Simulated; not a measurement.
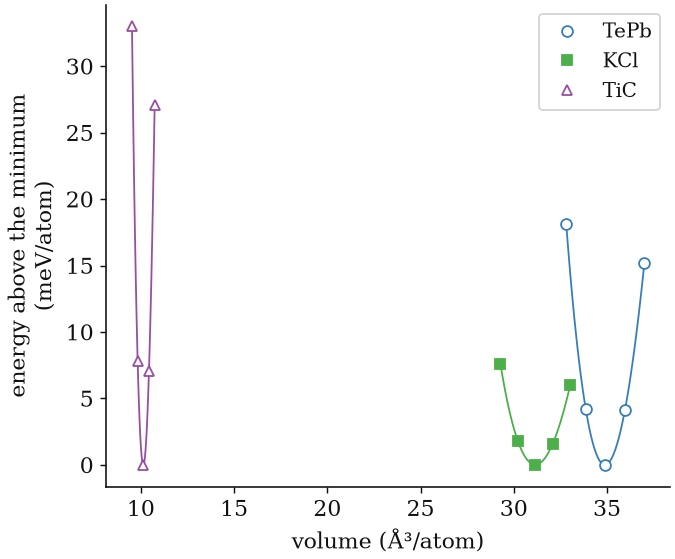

Plotted: energy above the minimum against volume, with one curve for each compound, for KCl, TePb and TiC (all in space group Fm-3m (No. 225)).

Computed with an electronic-structure code: third-order Birch-Murnaghan fit to density functional energies at scaled volumes of the given relaxed cell, shape and atoms relaxed at each volume (as far as symmetry leaves them free); energies count from the fitted minimum; plane waves with PAW datasets, Γ-centred k mesh. Level: r2SCAN, no spin polarisation.

- wave cutoff: 500 eV
- occupations: Gaussian

Settings that differ: TePb: k mesh 8×8×8, smearing width 0.02 eV; KCl: k mesh 6×6×6, smearing width 0.02 eV; TiC: k mesh 16×16×16, smearing width 0.1 eV.

The numbers behind the figure:

TePb:
| volume (Å³/atom) | energy above the minimum (meV/atom) |
| --- | --- |
| 32.811 | 18.1 |
| 33.858 | 4.2 |
| 34.905 | 0.0 |
| 35.952 | 4.1 |
| 36.999 | 15.2 |

KCl:
| volume (Å³/atom) | energy above the minimum (meV/atom) |
| --- | --- |
| 29.282 | 7.6 |
| 30.216 | 1.8 |
| 31.151 | 0.0 |
| 32.085 | 1.6 |
| 33.020 | 6.0 |

TiC:
| volume (Å³/atom) | energy above the minimum (meV/atom) |
| --- | --- |
| 9.525 | 33.0 |
| 9.828 | 7.8 |
| 10.132 | 0.0 |
| 10.436 | 7.1 |
| 10.740 | 27.1 |

Wall times with 2 atoms in the input, where recorded: r2SCAN single point (12 runs), 3.2 to 7.5 s each; r2SCAN cell relaxation (3 runs), 6.9 to 23 s each. They ran on one thread of Arm Neoverse V1 or Arm Neoverse V2. Each time covers all that its run computed. The hosts were shared, and the program was a development build.
